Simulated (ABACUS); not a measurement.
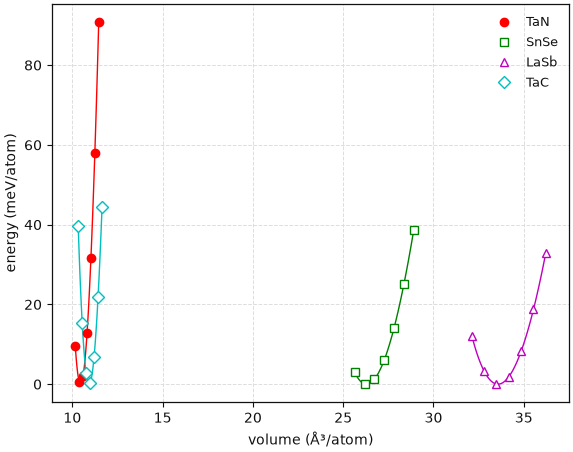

The figure shows the energy against volume, with one curve for each compound, for LaSb, SnSe, TaC and TaN (all in space group Fm-3m (No. 225)).

Computed with ABACUS 3.10.1: DFT in plane waves or numerical atomic orbitals with pseudopotentials, no spin polarisation; energies at scaled volumes of the given cell, shape and fractions fixed, counted from the fit's minimum, third-order Birch-Murnaghan fit. Level: PBEsol.

occupations Fermi–Dirac; smearing width 0.05 eV; potentials PseudoDojo NC SR 0.4.1 PBEsol standard.

Settings that differ: TaN: density cutoff 4570 eV, wave cutoff 1140 eV, k mesh 10×10×10; SnSe: density cutoff 4730 eV, wave cutoff 1180 eV, k mesh 8×8×8; LaSb: density cutoff 6040 eV, wave cutoff 1510 eV, k mesh 7×7×7; TaC: density cutoff 4460 eV, wave cutoff 1120 eV, k mesh 10×10×10.

### Order the curves by fitted equilibrium volume, smallest first.

TaN 10.456, TaC 10.932, SnSe 26.288, LaSb 33.571 Å³/atom.

The computed values:

TaN:
| volume (Å³/atom) | energy (meV/atom) |
| --- | --- |
| 10.16 | 9.49 |
| 10.38 | 0.61 |
| 10.60 | 2.06 |
| 10.81 | 12.73 |
| 11.03 | 31.66 |
| 11.25 | 57.96 |
| 11.46 | 90.85 |

SnSe:
| volume (Å³/atom) | energy (meV/atom) |
| --- | --- |
| 25.63 | 2.98 |
| 26.18 | 0.08 |
| 26.73 | 1.24 |
| 27.27 | 6.05 |
| 27.82 | 14.12 |
| 28.36 | 25.10 |
| 28.91 | 38.69 |

LaSb:
| volume (Å³/atom) | energy (meV/atom) |
| --- | --- |
| 32.12 | 12.19 |
| 32.80 | 3.30 |
| 33.49 | 0.04 |
| 34.17 | 1.86 |
| 34.85 | 8.25 |
| 35.54 | 18.75 |
| 36.22 | 32.94 |

TaC:
| volume (Å³/atom) | energy (meV/atom) |
| --- | --- |
| 10.33 | 39.55 |
| 10.55 | 15.32 |
| 10.77 | 2.90 |
| 10.99 | 0.29 |
| 11.21 | 6.92 |
| 11.42 | 21.88 |
| 11.64 | 44.34 |

Run times: 32 timed runs behind this (PBEsol equation of state; inputs of 2 atoms) took 2.8 s to 2.1 min of wall time each (median 10 s), on 4 MPI ranks of AMD EPYC 9R45 (Zen 5) or Intel Xeon Platinum 8259CL (Skylake/Cascade Lake). Launch command: `OMP_NUM_THREADS=1 mpirun -np 4 abacus > log`. The hosts were shared with other jobs.
